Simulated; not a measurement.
# A series of single points on PtS₂

System: PtS₂ (3 atoms in the cell).
Method: DFT PBEsol, scalar-relativistic, plane waves, PAW, no spin polarisation.

The 7 runs differ only in the geometry, by a strain of the cell at fixed fractional positions. Against run 4, the strain is εxx = η. The structure derives from an entry of the Crystallography Open Database.

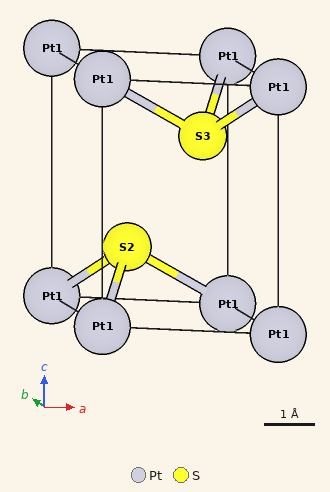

Figure 1. The structure of run 4 (ball-and-stick view of the cell of the calculation, seen slightly off an axis; atoms are numbered from 1 in the order of the input). An atom can appear more than once, as a periodic image.

**Input of run 4**
```yaml
crystal:
  lattice:
    - [3.6317794627, 0.0, 0.0]
    - [-1.8158897313, 3.0685007567, 0.0]
    - [0.0, 0.0, 5.0388]
  atoms:
    - { symbol: Pt, position: [0.0, 0.0, 0.0] }
    - { symbol: S, position: [0.3333333333, 0.6666666667, 0.25] }
    - { symbol: S, position: [0.6666666667, 0.3333333333, 0.75] }
basis:
  ecutwfc: 420
kpoints:
  mp_grid: { grid: [12, 12, 8] }
hamiltonian:
  xc: pbesol
scf:
  occupations: { method: gaussian, width: 0.05 }
output:
  forces: true
  stress: true
  eigenvalues: true
```

Command:
```bash
dft run input.yaml --threads 1 --pin off --max-ram 2560MiB --backend cpu --events-out ev --progress --plain --runs-dir out
```

Lattice vectors (Å) and fractional positions of run 4:
```
   3.631779    0.000000    0.000000
  -1.815890    3.068501    0.000000
   0.000000    0.000000    5.038800
Pt  0.000000  0.000000  0.000000
S   0.333333  0.666667  0.250000
S   0.666667  0.333333  0.750000
```

Run 2 differs from it as follows:
```diff
-    - [3.6317794627, 0.0, 0.0]
-    - [-1.8158897313, 3.0685007567, 0.0]
+    - [3.366039502, 0.0, 0.0]
+    - [-1.683019751, 3.0685007567, 0.0]
```

**Results, with one run withheld**

| run | strain parameter η (%) | free energy per atom, from the lowest run given (meV) | pressure (GPa) | gap on the mesh (eV) |
| --- | --- | --- | --- | --- |
| 1 | −9.7561 | 79.55 | 12.27 | 0.29 |
| 2 | −7.3171 | ? | ? | ? |
| 3 | −4.8780 | 0.00 | 1.36 | 0.49 |
| 4 | 0.0000 | 10.48 | −6.32 | 0.36 |
| 5 | 2.4390 | 41.57 | −9.19 | 0.25 |
| 6 | 4.8780 | 86.27 | −11.55 | 0.15 |
| 7 | 6.0976 | 112.95 | −12.55 | 0.07 |

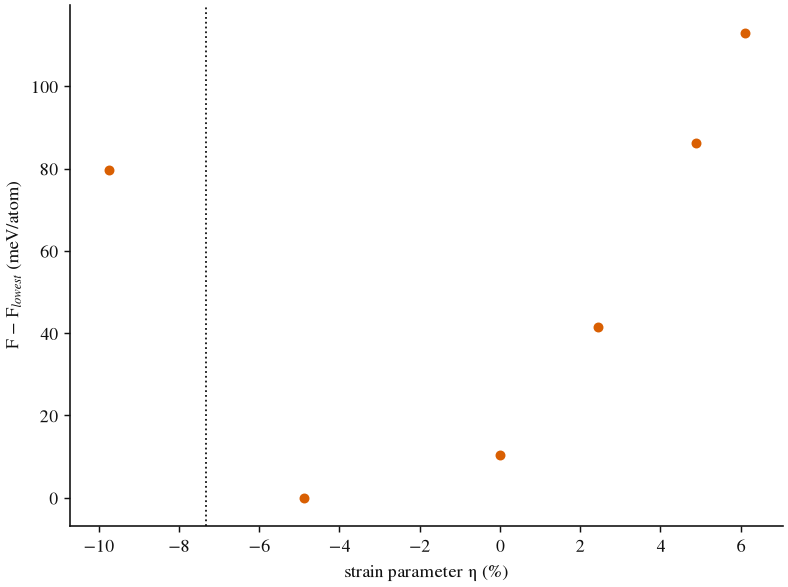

Figure 2. Free energy per atom of the runs given; the dotted line marks run 2.

Estimate the energy of run 2 from the others.

A cubic polynomial in the coordinate, fitted to the 6 runs given, misses them by at most 0.14 meV per atom. With x = η + 0.2033, it reads F = 8.4301 + 9.1003 x + 1.403 x² − 0.034418 x³ (meV per atom). At run 2 it gives 27.08 meV per atom, and the run itself gives 26.78. The fit has its minimum at η = −3.1310 %. The gap on the mesh lies between 0.07 eV (run 7) and 0.49 eV (run 3); run 2 has 0.40 eV. These are gaps of this functional on this mesh, which can miss the band edges; they aren't the measured gap.

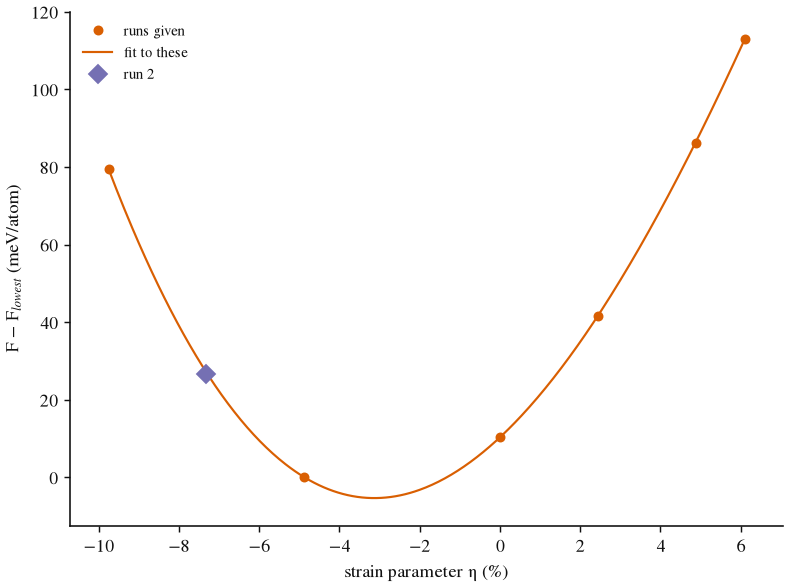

Figure 3. The fit and the withheld run.

**Output, shortened to warnings, some set-up lines, iterations and results (run 2)**
```
Basis set: ecut = 420 eV, 1003 PW (Γ), exchange–correlation on 48×48×72 points (8 copies of the dense FFT grid, shifted against one another)
Symmetry: 4 space group operations
k-points: 320 of 1152
Initial density: superposition of atomic densities (neutral atoms: chi_scale 0, normalization atom), corrected by the library's trained network
[...]
SCF iter   1: F=—  HF=-14154.756977 eV  |F-HF|=—  |Δ(HF+E_count)|=         —  Δρ=3.88e-3  dr2=9.08e-3  ethr=1.77e-3  ⟨swp⟩=5.2  Hψ=29987  notcnv=0
SCF iter   2: F=—  HF=-14154.756502 eV  |F-HF|=—  |Δ(HF+E_count)|=   4.75e-4  Δρ=2.26e-3  dr2=3.35e-3  ethr=3.03e-5  ⟨swp⟩=1.5  Hψ=8985  notcnv=0
SCF iter   3: F=—  HF=-14154.756067 eV  |F-HF|=—  |Δ(HF+E_count)|=   4.35e-4  Δρ=3.72e-4  dr2=4.76e-5  ethr=1.12e-5  ⟨swp⟩=2.0  Hψ=9324  notcnv=0
SCF iter   4: F=—  HF=-14154.756082 eV  |F-HF|=—  |Δ(HF+E_count)|=   1.52e-5  Δρ=8.44e-5  dr2=3.50e-6  ethr=1.59e-7  ⟨swp⟩=2.0  Hψ=9273  notcnv=0
SCF iter   5: F=—  HF=-14154.756083 eV  |F-HF|=—  |Δ(HF+E_count)|=   1.55e-6  Δρ=2.36e-5  dr2=3.23e-7  ethr=1.17e-8  ⟨swp⟩=2.6  Hψ=9725  notcnv=0
SCF iter   6: F=-14154.756084 eV  HF=-14154.756084 eV  |F-HF|=1.50e-8  |Δ(HF+E_count)|=   2.42e-7  Δρ=4.50e-6  dr2=1.28e-8  ethr=3.33e-10  ⟨swp⟩=5.2  Hψ=25423  notcnv=0
SCF 1 converged in 6 iterations: F = -14154.756084 eV  dr2 = 1.28e-8
SCF converged after 6 iterations
Free energy (F): -14154.756084 eV
Harris-Foulkes:  -14154.756084 eV  (|F-HF|=1.50e-8)
Internal energy: -14154.756084 eV  (E = F + TS)
E sigma→0 (E₀):  -14154.756084 eV
Fermi energy:    12.186584 eV
--- Per-component energies (eV) ---
  E_band       = -295.899291
  E_kinetic    = 853.701201
  E_local      = -2979.854742  (includes V_loc(G=0)·N_el)
  E_nonlocal   = 259.025521
  E_hartree    = 1175.465617
  E_xc         = -453.916662
  E_vxc        = -478.948959  (∫ρ·V_xc dr)
  E_paw        = -10484.282282  (= ΣΔE_a)
  E_vpaw       = -300.754694  (= ΣTr[D̂ρ^β])
  E_aug_tail   = 0.000183  (compensation charges beyond the density's cutoff)
  E_ewald      = -2525.305800
  E_core_change = 0.410880  (= ΣΔE_core)
  E_smearing   = -0.000000  (= −TS)
  E_closure    = -0.000000  (closes the sum)
  Σ components = -14154.756084   (vs F -14154.756084, Δ=0.00e0)
--- Forces (eV/Å), atoms counted from 1 ---
  atom   1  Pt    -0.00000000    -0.00000000     0.00000000
  atom   2  S     -0.00000000    -0.34337095     0.06966902
  atom   3  S      0.00000000     0.34337095    -0.06966902
  max |Σ_I F_I| component: 3.16e-30 eV/Å
--- Stress (GPa, compression-positive) ---
       13.739769      -0.000000      -0.000000
       -0.000000       3.894123      -3.404616
       -0.000000      -3.404614       1.412369
  P = ⅓ Tr σ = 6.3488 GPa (63.488 kbar)
```

Notes: Spin–orbit coupling is left out, which matters for Pt.

Cost: 7 timed runs behind this (PBEsol single point; inputs of 3 atoms) needed 15 to 19 s of wall time each (median 18 s), on one thread of Arm Neoverse V1. The hosts were shared, and the program was a development build.
